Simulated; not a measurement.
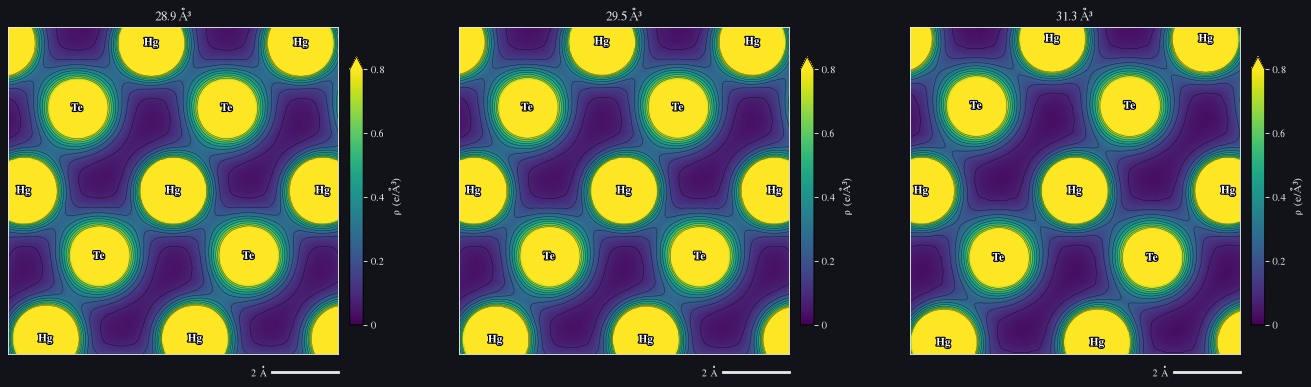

HgTe. The valence charge density (pseudo) of cells scaled evenly to different volumes (given per atom above each panel), on the (001) plane of each (indices in the axes of the cell below), at one length scale and on one colour scale.

A structure from a database of computed crystals, not necessarily the ambient phase.

Theory: Kohn-Sham DFT of a periodic cell, PBEsol, built-in PAW.

The density is the valence pseudo-density of a PAW calculation; it isn't the true density close to the nuclei.

The largest cell:

```yaml
crystal:
  lattice:
    - [3.03190, -3.51255, 0.00000]
    - [3.03190, 3.51255, 0.00000]
    - [0.00000, 0.00000, 5.87446]
  atoms:
    - { symbol: Hg, position: [0.65695, 0.34305, 0.25000] }
    - { symbol: Hg, position: [0.34305, 0.65695, 0.75000] }
    - { symbol: Te, position: [0.21519, 0.78481, 0.25000] }
    - { symbol: Te, position: [0.78481, 0.21519, 0.75000] }
```

| volume (Å³/atom) | Hg–Te contact in the plane (Å) | ρ at its midpoint (e/Å³) | pressure (GPa) | 
| --- | --- | --- | --- |
| 28.87 | 2.979 | 0.281 | −1.8 | 
| 29.48 | 2.999 | 0.272 | −2.6 | 
| 30.08 | 3.020 | ? | ? | 
| 31.28 | 3.059 | 0.246 | −4.7 | 

### What values belong in the row with question marks?

Over the known rows ln ρ falls by 1.67 per Å of Hg–Te distance (a least-squares line), which gives 0.263 e/Å³ at 3.020 Å; the calculation gives 0.263 e/Å³. For the pressure, a straight line in volume between the neighbouring rows gives −3.3 GPa; the calculation gives −3.4.

Cost: 4 timed runs behind this (PBEsol single point; inputs of 4 atoms) took 8.8 to 11 s of wall time each, on one thread of Intel Xeon at 2.3 GHz. Launch command: `dft run input.yaml --threads 1 --pin off --max-ram 3584MiB --backend cpu --events-out ev --progress --plain --runs-dir out`. The hosts were shared with other jobs. The program was a development build.
